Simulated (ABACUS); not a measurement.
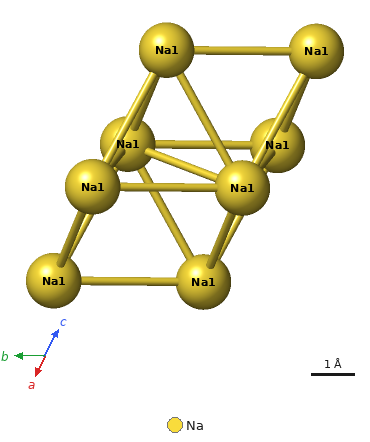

Figure 1. The structure (ball-and-stick view of the cell of the calculation, seen at an oblique angle; atoms are numbered from 1 in the order of the input).

Single-point calculation at one volume of an equation of state of Na

Na (I4/mmm, 1 atom in the cell), computed with Kohn-Sham DFT of a periodic cell, PBE, PseudoDojo NC SR 0.4.1 PBE standard, no spin polarisation (ABACUS 3.10.1).

The structure derives from a Materials Project entry. It belongs to a series of runs on one base structure; here: volume scaled by 0.96.

Log
```
ABACUS v3.10.1

               Atomic-orbital Based Ab-initio Computation at UStc

 ------------------------------------------------------------------------------------

 READING GENERAL INFORMATION
                           global_out_dir = OUT.Na/
                           global_in_card = INPUT
                               pseudo_dir = ./
                              orbital_dir =
                                    DSIZE = 4
                                    GSIZE = 1

 READING UNITCELL INFORMATION
                                    ntype = 1
                  lattice constant (Bohr) = 1.88973
              lattice constant (Angstrom) = 1

 READING ATOM TYPE 1
                               atom label = Na
                      L=0, number of zeta = 1
                      L=1, number of zeta = 1
                      L=2, number of zeta = 1
             number of atom for this type = 1

                        TOTAL ATOM NUMBER = 1
DIRECT COORDINATES
    atom                   x                   y                   z     mag                  vx                  vy                  vz
taud_Na1            0.0000000000        0.0000000000        0.0000000000  0.0000        0.0000000000        0.0000000000        0.0000000000

                          Volume (Bohr^3) = 243.681
                             Volume (A^3) = 36.1097

 Lattice vectors: (Cartesian coordinate: in unit of a_0)
             -1.86277            +1.86277            +2.60163
             +1.86277            -1.86277            +2.60163
             +1.86277            +1.86277            -2.60163
 Reciprocal vectors: (Cartesian coordinate: in unit of 2 pi/a_0)
                   +0           +0.268417           +0.192187
            +0.268417                  +0           +0.192187
            +0.268417           +0.268417                  +0
 The esolver type has been set to : ksdft_pw

                PAO radial cut off (Bohr) = 10

 Read in pseudopotential file is Na.upf
                     pseudopotential type = NC
          exchange-correlation functional = PBE
                 nonlocal core correction = 0
                        valence electrons = 9
                                     lmax = 1
                           number of zeta = 3
                     number of projectors = 4
                           L of projector = 0
                           L of projector = 0
                           L of projector = 1
                           L of projector = 1
     initial pseudo atomic orbital number = 5

 SETUP THE ELECTRONS NUMBER
            electron number of element Na = 9
      total electron number of element Na = 9
            AUTOSET number of electrons:  = 9
                           occupied bands = 5
                                   NBANDS = 9
                                   NLOCAL = 9

%%%%%%%%%%%%%%%%%%%%%%%%%%%%%%%%%%%%%%%%%%%%%%%%%%%%%%%%%%%%%%%%%%%%%%%%%%%%%%%%%%%%%%%%%%%%%%%%%%%%%%%%%%
 Warning: the number of valence electrons in pseudopotential > 1 for Na: [Ne] 3s1
 Pseudopotentials with additional electrons can yield (more) accurate outcomes, but may be less efficient.
 If you're confident that your chosen pseudopotential is appropriate, you can safely ignore this warning.
%%%%%%%%%%%%%%%%%%%%%%%%%%%%%%%%%%%%%%%%%%%%%%%%%%%%%%%%%%%%%%%%%%%%%%%%%%%%%%%%%%%%%%%%%%%%%%%%%%%%%%%%%%

 SETUP THE PLANE WAVE BASIS
 energy cutoff for charge/potential (unit:Ry) = 356
            fft grid for charge/potential = [ 45, 45, 45 ]
                        fft grid division = [ 1, 1, 1 ]
        big fft grid for charge/potential = [ 45, 45, 45 ]
                                     nbxx = 91125
                                     nrxx = 91125

 SETUP PLANE WAVES FOR CHARGE/POTENTIAL
                    number of plane waves = 27629
                         number of sticks = 1377

 PARALLEL PW FOR CHARGE/POTENTIAL
     PROC   COLUMNS(POT)             PW
        1           1377          27629
 --------------- sum -------------------
        1           1377          27629
                            number of |g| = 1682
                                  max |g| = 32.1857
                                  min |g| = 0

----------- Double Check Mixing Parameters Begin ------------
mixing_type: broyden
mixing_beta: 0.7
mixing_gg0: 1
mixing_gg0_min: 0.1
mixing_ndim: 8
----------- Double Check Mixing Parameters End ------------

 LATTICE VECTORS: (CARTESIAN COORDINATE: IN UNIT OF A0)
             -1.86277            +1.86277            +2.60163
             +1.86277            -1.86277            +2.60163
             +1.86277            +1.86277            -2.60163
                       right hand lattice = 1
                                   NORM_A = 3.70248
                                   NORM_B = 3.70248
                                   NORM_C = 3.70248
                           ALPHA (DEGREE) = 119.587
                           BETA  (DEGREE) = 119.587
                           GAMMA (DEGREE) = 90.7161

 The lattice vectors have been changed (STRU_SIMPLE.cif)

(for optimal symmetric configuration:)
                             BRAVAIS TYPE = 6
                     BRAVAIS LATTICE NAME = 06. Tetrogonal I (body-centered)
                                    ibrav = 6
                                    IBRAV = 6
                                  BRAVAIS = BODY CENTERED TETROGONAL CELL
                       LATTICE CONSTANT A = 3.72554
                                C/A RATIO = 1.39665
Original cell was already a primitive cell.
                        ROTATION MATRICES = 16
              PURE POINT GROUP OPERATIONS = 16
                   SPACE GROUP OPERATIONS = 16
                              POINT GROUP = D_4h
               POINT GROUP IN SPACE GROUP = D_4h

 SETUP K-POINTS
                                    nspin = 1
                   Input type of k points = Monkhorst-Pack(Gamma)
                                   nkstot = 1000
                       right hand lattice = 1
(for reciprocal lattice: )
                             BRAVAIS TYPE = 6
                     BRAVAIS LATTICE NAME = 06. Tetrogonal I (body-centered)
                                    ibrav = 6
                       right hand lattice = 1
(for k-lattice: )
                             BRAVAIS TYPE = 6
                     BRAVAIS LATTICE NAME = 06. Tetrogonal I (body-centered)
                                    ibrav = 6
                       right hand lattice = 1
                        ROTATION MATRICES = 16
                               nkstot_ibz = 102
K-POINTS REDUCTION ACCORDING TO SYMMETRY
     IBZ    DIRECT_X    DIRECT_Y    DIRECT_Z  WEIGHT  ibz2bz
       1  0.00000000  0.00000000  0.00000000  0.0010       0
       2 -0.10000000  0.00000000  0.10000000  0.0080       1
       3 -0.20000000  0.00000000  0.20000000  0.0080       2
       4 -0.30000000  0.00000000  0.30000000  0.0080       3
       5 -0.40000000  0.00000000  0.40000000  0.0080       4
       6  0.50000000  0.00000000  0.50000000  0.0040       5
       7  0.10000000  0.10000000 -0.20000000  0.0080      11
       8 -0.10000000 -0.20000000  0.30000000  0.0160      12
       9 -0.10000000 -0.30000000  0.40000000  0.0160      13
      10  0.40000000  0.10000000  0.50000000  0.0160      14
      11  0.50000000  0.10000000  0.40000000  0.0160      15
      12 -0.40000000  0.10000000  0.30000000  0.0160      16
      13 -0.10000000  0.30000000 -0.20000000  0.0160      17
      14 -0.20000000  0.10000000  0.10000000  0.0160      18
      15 -0.10000000  0.10000000  0.00000000  0.0040      19
      16 -0.20000000 -0.20000000  0.40000000  0.0080      22
      17  0.30000000  0.20000000  0.50000000  0.0160      23
      18  0.40000000  0.20000000  0.40000000  0.0160      24
      19  0.50000000  0.20000000  0.30000000  0.0160      25
      20 -0.20000000  0.40000000 -0.20000000  0.0160      26
      21 -0.20000000  0.30000000 -0.10000000  0.0160      27
      22 -0.20000000  0.20000000  0.00000000  0.0040      28
      23  0.30000000  0.30000000  0.40000000  0.0080      33
      24  0.40000000  0.30000000  0.30000000  0.0160      34
      25  0.50000000  0.30000000  0.20000000  0.0160      35
      26 -0.40000000  0.30000000  0.10000000  0.0160      36
      27 -0.30000000  0.30000000  0.00000000  0.0040      37
      28  0.40000000  0.40000000  0.20000000  0.0080      44
      29  0.50000000  0.40000000  0.10000000  0.0160      45
      30 -0.40000000  0.40000000  0.00000000  0.0040      46
[... 72 further k points ...]

                               nkstot now = 102
[... K-POINTS DIRECT COORDINATES: 102 rows ...]

           k-point number in this process = 26
       minimum distributed K point number = 25
[... stars of the k points ...]

[... K-POINTS CARTESIAN COORDINATES: 26 rows ...]

[... K-POINTS DIRECT COORDINATES: 26 rows ...]

 SETUP PLANE WAVES FOR WAVE FUNCTIONS
     energy cutoff for wavefunc (unit:Ry) = 89
              fft grid for wave functions = [ 45, 45, 45 ]
                    number of plane waves = 4733
                         number of sticks = 425

 PARALLEL PW FOR WAVE FUNCTIONS
     PROC   COLUMNS(POT)             PW
        1            425           4733
 --------------- sum -------------------
        1            425           4733

 SETUP NONLOCAL PSEUDOPOTENTIALS IN PLANE WAVE BASIS
 Na non-local projectors:
 projector 1 L=0
 projector 2 L=0
 projector 3 L=1
 projector 4 L=1
      TOTAL NUMBER OF NONLOCAL PROJECTORS = 8

 Init Non-Local PseudoPotential table :
 Init Non-Local-Pseudopotential done.

                                     npwx = 3481

 Make real space PAO into reciprocal space.
       max mesh points in Pseudopotential = 1001
     dq(describe PAO in reciprocal space) = 0.01
                                    max q = 1136

 number of pseudo atomic orbitals for Na is 3
WARNING: norm of atomic wavefunction # 3 of atomic type Na is 0.996862, renormalized

 -------------------------------------------
 SELF-CONSISTENT
 -------------------------------------------
                                 init_chg = atomic

 PW ALGORITHM --------------- ION=   1  ELEC=   1--------------------------------
 Notice: Threshold on eigenvalues was too large.
 hsover_error=0.09 > DRHO=0.000848816
 Origin diag ethr = 0.01
 New diag ethr = 9.43129e-06

 Density error is 0.000869891355705
                          Error Threshold = 9.4312862813e-06
----------------------------------------------------------
     Energy           Rydberg                 eV
----------------------------------------------------------
 E_KohnSham     -91.4281938570       -1243.9443943037
 E_Harris       -91.6975600111       -1247.6093088474
 E_Fermi        0.1299416696         1.7679471139
----------------------------------------------------------

 PW ALGORITHM --------------- ION=   1  ELEC=   2--------------------------------

 Density error is 0.00011757750363
                          Error Threshold = 9.66545950783e-06
----------------------------------------------------------
     Energy           Rydberg                 eV
----------------------------------------------------------
 E_KohnSham     -91.4282621795       -1243.9453238795
 E_Harris       -91.4739622887       -1244.5671057639
 E_Fermi        0.1272339549         1.7311067664
----------------------------------------------------------

 PW ALGORITHM --------------- ION=   1  ELEC=   3--------------------------------

 Density error is 9.23631829832e-06
                          Error Threshold = 1.30641670701e-06
----------------------------------------------------------
     Energy           Rydberg                 eV
----------------------------------------------------------
 E_KohnSham     -91.4282634490       -1243.9453411520
 E_Harris       -91.4434855702       -1244.1524487348
 E_Fermi        0.1260614863         1.7151545117
----------------------------------------------------------

 PW ALGORITHM --------------- ION=   1  ELEC=   4--------------------------------

 Density error is 2.52276052685e-08
                          Error Threshold = 1.0262575887e-07
----------------------------------------------------------
     Energy           Rydberg                 eV
----------------------------------------------------------
 E_KohnSham     -91.4282637651       -1243.9453454527
 E_Harris       -91.4283231018       -1243.9461527696
 E_Fermi        0.1256236486         1.7091974250
----------------------------------------------------------

 PW ALGORITHM --------------- ION=   1  ELEC=   5--------------------------------

 Density error is 2.7301419395e-09
                          Error Threshold = 2.80306725205e-10
----------------------------------------------------------
     Energy           Rydberg                 eV
----------------------------------------------------------
 E_KohnSham     -91.4282637786       -1243.9453456354
 E_KS(sigma->0) -91.4280663058       -1243.9426588809
 E_Harris       -91.4282985318       -1243.9458184774
 E_band         -17.6825057095       -240.5828325668
 E_one_elec     -80.6244427997       -1096.9518201514
 E_Hartree      40.3722778172        549.2930195532
 E_xc           -13.7201235411       -186.6718574229
 E_Ewald        -37.4555803095       -509.6093141054
 E_entropy(-TS) -0.0003949455        -0.0053735088
 E_descf        0.0000000000         0.0000000000
 E_exx          0.0000000000         0.0000000000
 E_Fermi        0.1256319255         1.7093100371
----------------------------------------------------------

 charge density convergence is achieved
 final etot is -1243.9453456 eV
 EFERMI = 1.7093100371 eV

 STATE ENERGY(eV) AND OCCUPATIONS    NSPIN == 1
 1/26 kpoint (Cartesian) = 0.0000 0.0000 0.0000 (3479 pws)
       1       -51.1872     0.00200000
       2       -23.1006     0.00200000
       3       -23.1004     0.00200000
       4       -23.1004     0.00200000
       5       -1.53919     0.00200000
       6        13.0745        0.00000
       7        13.0745        0.00000
       8        13.1176        0.00000
       9        14.1669        0.00000

 2/26 kpoint (Cartesian) = 0.026842 0.0000 -0.019219 (3467 pws)
       1       -51.1870      0.0160000
       2       -23.1042      0.0160000
       3       -23.1010      0.0160000
       4       -23.1010      0.0160000
       5       -1.36990      0.0160000
       6        11.0257    1.91795e-83
       7        12.7551        0.00000
       8        12.8058        0.00000
       9        14.1342        0.00000

 3/26 kpoint (Cartesian) = 0.053683 0.0000 -0.038437 (3469 pws)
       1       -51.1865      0.0160000
       2       -23.1138      0.0160000
       3       -23.1024      0.0160000
       4       -23.1022      0.0160000
       5      -0.865408      0.0160000
       6        8.56836    4.23762e-62
       7        12.3184        0.00000
       8        12.4029        0.00000
       9        13.6263        0.00000

 4/26 kpoint (Cartesian) = 0.080525 0.0000 -0.057656 (3449 pws)
       1       -51.1859      0.0160000
       2       -23.1257      0.0160000
       3       -23.1041      0.0160000
       4       -23.1038      0.0160000
       5     -0.0352953      0.0160000
       6        6.31262    1.66055e-42
       7        12.0577        0.00000
       8        12.1760        0.00000
       9        13.2900        0.00000

 5/26 kpoint (Cartesian) = 0.10737 0.0000 -0.076875 (3455 pws)
       1       -51.1854      0.0160000
       2       -23.1352      0.0160000
       3       -23.1056      0.0160000
       4       -23.1050      0.0160000
       5        1.10413      0.0159999
       6        4.31437    3.77463e-25
       7        11.9906        0.00000
       8        12.1418        0.00000
       9        13.1522        0.00000

 6/26 kpoint (Cartesian) = 0.13421 0.26842 0.096093 (3454 pws)
       1       -51.1852     0.00800000
       2       -23.1389     0.00800000
       3       -23.1061     0.00800000
       4       -23.1055     0.00800000
       5        2.34766    2.28268e-08
       6        2.78450    3.66543e-12
       7        12.0108        0.00000
       8        12.1817        0.00000
       9        13.0906        0.00000

[... levels at 20 further k points ...]

------------------------------------------------------------------------------------------
 TOTAL-FORCE (eV/Angstrom)
------------------------------------------------------------------------------------------
                       Na1         0.0000000000         0.0000000000         0.0000000000
------------------------------------------------------------------------------------------

----------------------------------------------------------------
 TOTAL-STRESS (KBAR)
----------------------------------------------------------------
         2.4369064826         0.0000000000        -0.0000000000
         0.0000000000         2.4369064826         0.0000000000
        -0.0000000000        -0.0000000000         1.9143192547
----------------------------------------------------------------
 TOTAL-PRESSURE: 2.262711 KBAR

 --------------------------------------------
 !FINAL_ETOT_IS -1243.9453456353523961 eV
 --------------------------------------------
```

Standard output
```
ABACUS v3.10.1

               Atomic-orbital Based Ab-initio Computation at UStc

%%%%%%%%%%%%%%%%%%%%%%%%%%%%%%%%%%%%%%%%%%%%%%%%%%%%%%%%%%%%%%%%%%%%%%%%%%%%%%%%%%%%%%%%%%%%%%%%%%%%%%%%%
 Warning: the number of valence electrons in pseudopotential > 1 for Na: [Ne] 3s1
 Pseudopotentials with additional electrons can yield (more) accurate outcomes, but may be less efficient.
 If you're confident that your chosen pseudopotential is appropriate, you can safely ignore this warning.
%%%%%%%%%%%%%%%%%%%%%%%%%%%%%%%%%%%%%%%%%%%%%%%%%%%%%%%%%%%%%%%%%%%%%%%%%%%%%%%%%%%%%%%%%%%%%%%%%%%%%%%%%

 UNIFORM GRID DIM        : 45 * 45 * 45
 UNIFORM GRID DIM(BIG)   : 45 * 45 * 45
 ---------------------------------------------------------
 Self-consistent calculations for electrons
 ---------------------------------------------------------
 SPIN    KPOINTS         PROCESSORS  THREADS
 1       102             4           4
 ---------------------------------------------------------
 Use plane wave basis
 ---------------------------------------------------------
 ELEMENT NATOM       XC
 Na      1
 ---------------------------------------------------------
 Initial plane wave basis and FFT box
 ---------------------------------------------------------
 -------------------------------------------
 SELF-CONSISTENT :
 -------------------------------------------
 START CHARGE      : atomic
 ITER       ETOT/eV          EDIFF/eV         DRHO     TIME/s
 DA1     -1.24394439e+03   0.00000000e+00   8.6989e-04   3.29
 DA2     -1.24394532e+03  -9.29575771e-04   1.1758e-04   1.01
 DA3     -1.24394534e+03  -1.72724932e-05   9.2363e-06   1.07
 DA4     -1.24394535e+03  -4.30068592e-06   2.5228e-08   1.08
 DA5     -1.24394535e+03  -1.82669374e-07   2.7301e-09   1.63
----------------------------------------------------------------
 TOTAL-STRESS (KBAR)
----------------------------------------------------------------
         2.4369064826         0.0000000000        -0.0000000000
         0.0000000000         2.4369064826         0.0000000000
        -0.0000000000        -0.0000000000         1.9143192547
----------------------------------------------------------------
 TOTAL-PRESSURE: 2.262711 KBAR
```

The run was set up as follows.

The input
```
INPUT_PARAMETERS
suffix              Na
calculation         scf
basis_type          pw
pseudo_dir          ./
symmetry            1
dft_functional      pbe
ecutwfc             89
pseudo_rcut         10
nspin               1
nbands              9
ks_solver           dav
smearing_method     fd
smearing_sigma      0.00367493
scf_thr             1e-08
scf_nmax            100
mixing_type         broyden
mixing_beta         0.7
cal_force           1
cal_stress          1
kpar                4
```

File STRU
```
ATOMIC_SPECIES
Na 22.9898 Na.upf

LATTICE_CONSTANT
1.8897261246

LATTICE_VECTORS
-1.8627705045 1.8627705045 2.6016334366
1.8627705045 -1.8627705045 2.6016334366
1.8627705045 1.8627705045 -2.6016334366

ATOMIC_POSITIONS
Direct

Na
0.0
1
0.0000000000 0.0000000000 0.0000000000 1 1 1
```

File KPT
```
K_POINTS
0
Gamma
10 10 10 0 0 0
```

Launch command:
```bash
OMP_NUM_THREADS=1 mpirun -np 4 abacus > log
```

Key numbers

```csv
quantity,value
outcome,converged
space group (tolerance 0.01 Å),I4/mmm (139)
electrons treated,9
free energy,−1243.9453 eV
Fermi energy,1.709 eV
gap on the k-point mesh,none (metallic)
pressure,0.23 GPa
largest force (length of the vector),under 0.001 eV/Å
hardware,"4 threads of AMD EPYC (Zen 3), 24 GiB of memory available, shared host"
wall time,9.1 s (CPU time 36 s)
peak memory,0.36 GiB
```
